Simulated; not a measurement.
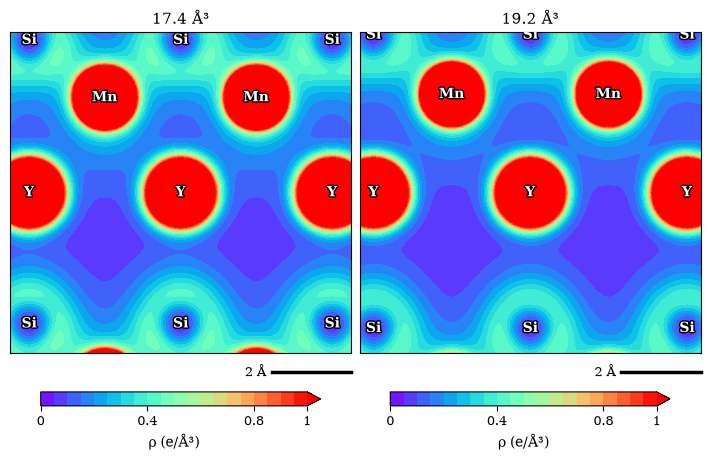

YMnSi. The valence electron density of cells scaled evenly to different volumes (given per atom above each panel), on the (010) plane of each (indices in the axes of the cell below), at one length scale and on one colour scale.

A structure from a database of computed crystals, not necessarily the ambient phase; spin-polarised.

Computed with Kohn-Sham DFT of a periodic cell, PBE, built-in PAW.

The largest cell:

```
Y Mn Si
1.0
     3.95110    0.00000    0.00000
     0.00000    3.95110    0.00000
     0.00000    0.00000    7.39461
Y Mn Si
2 2 2
Direct
  0.00000 0.50000 0.33508
  0.50000 0.00000 0.66492
  0.50000 0.50000 0.00000
  0.00000 0.00000 0.00000
  0.50000 0.00000 0.20309
  0.00000 0.50000 0.79691
```

| volume (Å³/atom) | Mn–Si contact in the plane (Å) | ρ at its midpoint (e/Å³) | pressure (GPa) | largest moment (μB) | 
| --- | --- | --- | --- | --- |
| 17.39 | 2.399 | 0.419 | 6.2 | 1.92 | 
| 17.76 | 2.416 | ? | ? | ? | 
| 19.24 | 2.482 | 0.369 | −4.8 | 2.16 | 

Estimate the missing row, and compare with the calculation.

Over the known rows ln ρ falls by 1.53 per Å of Mn–Si distance (the line through the two), which gives 0.408 e/Å³ at 2.416 Å; the calculation gives 0.408 e/Å³. For the pressure, a straight line in volume between the neighbouring rows gives 4.0 GPa; the calculation gives 3.5, lower because pressure rises ever faster on compression. For the largest moment, a straight line in volume between the neighbouring rows gives 1.97 μB; the calculation gives 1.98.

Time and hardware: 3 timed runs behind this (PBE single point; inputs of 6 atoms) took 11 to 12 s of wall time each, on 2 threads of Intel Xeon Platinum 8581C (Emerald Rapids). Launch command: `dft run input.yaml --threads 2 --pin off --max-ram 5120MiB --backend cpu --events-out ev --progress --plain --runs-dir out`. The hosts were shared, and the program was a development build.
